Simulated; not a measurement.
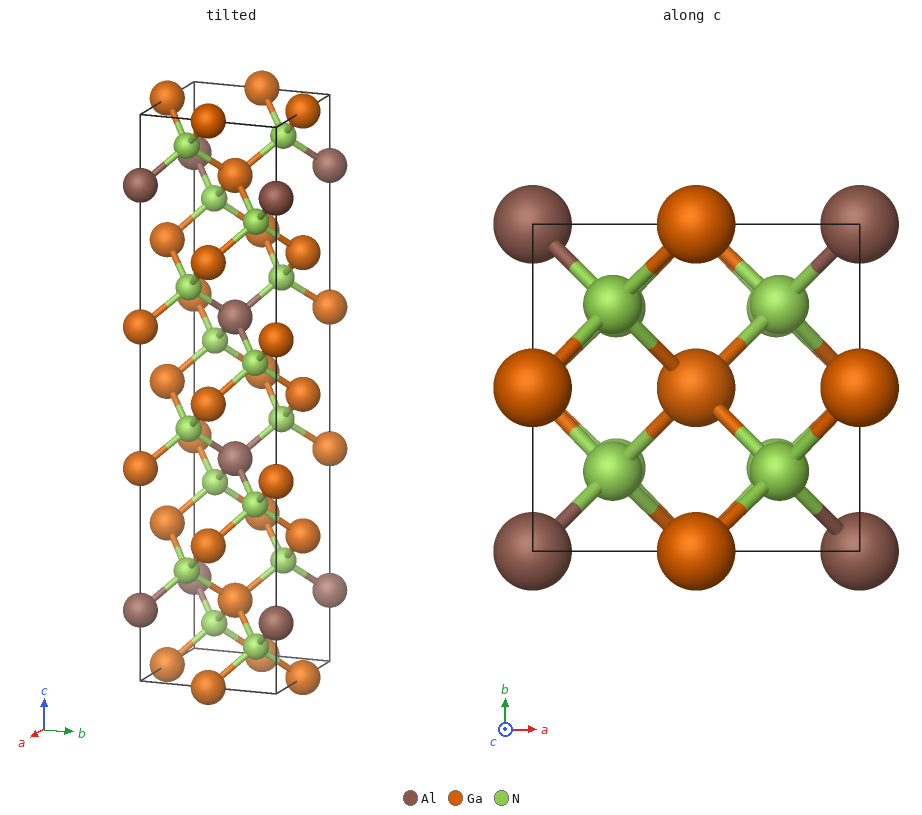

Shown here is a ball-and-stick view of the crystal, taken slightly off an axis and along the c axis. The lines enclose the conventional unit cell; boundary atoms appear with their images.

The composition is AlGa$_{3}$N$_{4}$.

Describe the coordination of N.

Each N has three Ga and one Al in a tetrahedral arrangement.

What is Ga bonded to?

Each Ga has four N in a tetrahedral arrangement.

What kind of network do the bonds form?

The bonds build a three-dimensional framework.

The initial geometry was a structure listed in the Materials Project. The cell was then strained or its atoms displaced on purpose. A calculation with the program used it as input.

The PBEsol single point behind this (16 atoms in its input) took 23 s of wall time on 2 threads of Arm Neoverse V1, with a peak memory of 0.64 GiB. The host was shared, and the program was a development build.
